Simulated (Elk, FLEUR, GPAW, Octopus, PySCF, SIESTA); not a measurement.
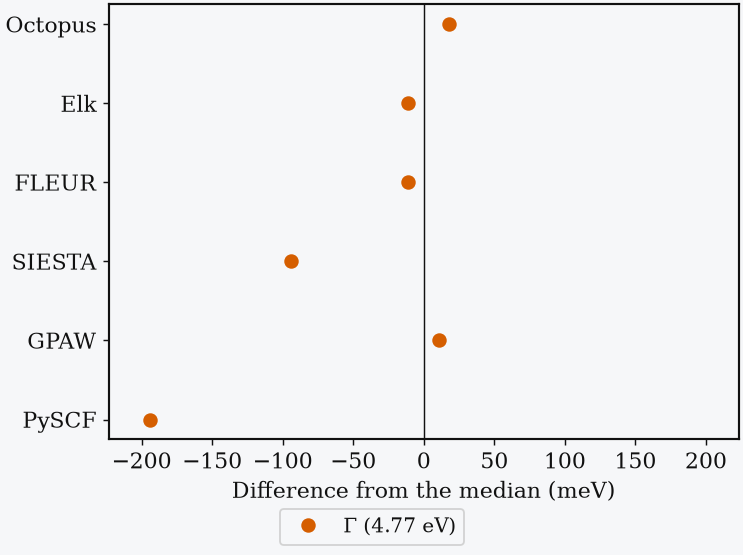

Lowest conduction level at Γ, counted from the valence-band top at Γ, for rocksalt MgO, space group Fm-3m (No. 225), 2 atoms in the primitive cell; cubic a = 4.194 Å. Six programs ran PBEsol (no spin polarisation, no spin-orbit coupling) on the same cell and 11×11×11 k mesh. The plot shows each result less the median of the plane-wave, real-space and all-electron runs, which the legend gives.

### How well do the programs agree?

The plane-wave, real-space and all-electron programs (Elk, GPAW, FLEUR and Octopus) agree within 30 meV at this point. PySCF departs by −194 meV (at Γ) and SIESTA departs by −94 meV (at Γ).

| program | kind | valence electrons | Γ (eV) |
| --- | --- | --- | --- |
| PySCF | local basis | 16 | 4.577 |
| GPAW | plane waves | 16 | 4.782 |
| SIESTA | local basis | 16 | 4.677 |
| FLEUR | all-electron | – | 4.760 |
| Elk | all-electron | – | 4.760 |
| Octopus | real-space grid | 16 | 4.789 |

Settings. DZVP-MOLOPT-SR/GTH-PBE (potentials made for PBE), 11×11×11 k mesh in the self-consistent step, Fermi-Dirac smearing of 0.05 eV (PySCF 2.14.0). PAW data sets generated in the run's folder for this functional, 800 eV cutoff, Fermi-Dirac smearing of 0.05 eV (GPAW 26.7.0). PseudoDojo 0.4 standard (PBEsol files), Fermi-Dirac smearing of 0.05 eV (SIESTA). all-electron, Fermi-Dirac smearing of 0.05 eV (FLEUR MaX-R8.1 (later development tree)). all-electron APW+lo, Fermi-Dirac smearing of 0.05 eV (Elk). pseudodojo_pbesol (PseudoDojo 0.4, PBEsol), Fermi-Dirac smearing of 0.05 eV (Octopus 16.4).

LDA, GGA and most meta-GGA functionals understate gaps. The cell is a database's computed one. PySCF and SIESTA: the basis of atomic orbitals isn't converged, which shifts gaps and empty levels. PySCF: the potentials were made for another functional.

Wall-clock with 2 atoms in the input: PySCF, 6.5 min on 4 threads. Time covers all that its run computed. The hosts were shared with other jobs.
